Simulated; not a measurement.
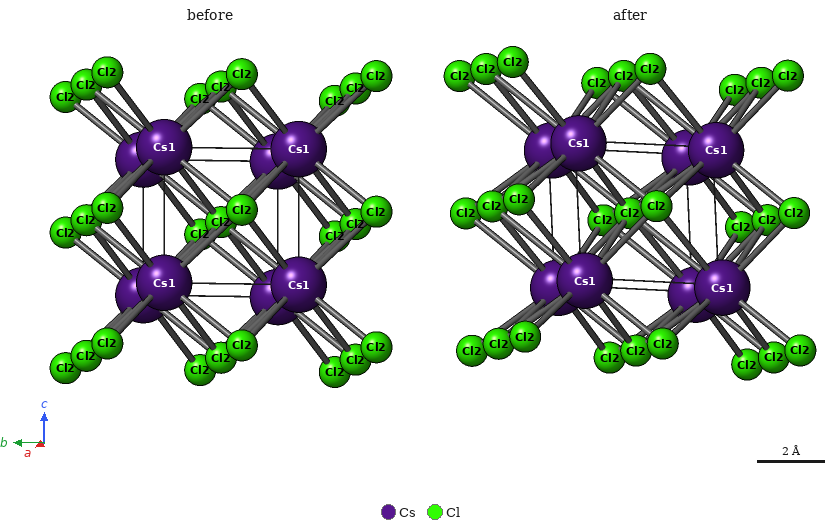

Left: a symmetric starting cell of CsCl. Right: the same structure after one change, at the same scale. The picture is a ball-and-stick view of the cell of the calculation, seen from a free direction.

Theory: DFT PBE, scalar-relativistic, plane waves, PAW. Settings: plane-wave cutoff 420 eV; k-point mesh 6 × 6 × 6; occupations gaussian; smearing width 0.02 eV; no spin polarisation.

Q: What was changed?

A: The cell is strained by +9.6 % along [1 1 1] and −2.4 % across it (volume +4.4 %) and atoms are displaced by 0.16 Å relative to the cell: Cl2 0.16 Å along [1 1 1], Cs1 0.16 Å along [−1 −1 −1]. No relaxation follows. The starting cell wasn't computed here and needn't be at equilibrium, so the pressure needn't be due to the change alone.

Q: And its effect?

A: The pressure is 0.9 GPa (not all of it need come from the change, since the unchanged cell can be under pressure at this level too). The principal stresses (compression positive) are 0.5 GPa along [1 1 1] and 1.0 GPa across it. The largest forces, 0.11 eV/Å, act on Cs1 and Cl2; on Cs1 it points along [1 1 1]. The forces point straight back along the displacements (cosine −1.00). Among the bonded contacts that change: Cl–Cs 3.571 → 3.428 to 4.242 Å. The space group (tolerance 0.01 Å) goes from Pm-3m (No. 221) to R3m (No. 160).

Run time: the PBE single point behind this (2 atoms in its input) took 9.4 s on one thread (processor not recorded). The command was `dft run input.yaml --threads 1 --pin off --max-ram 1331MiB --backend cpu --events-out ev --progress --plain --runs-dir out`. The program was a development build.
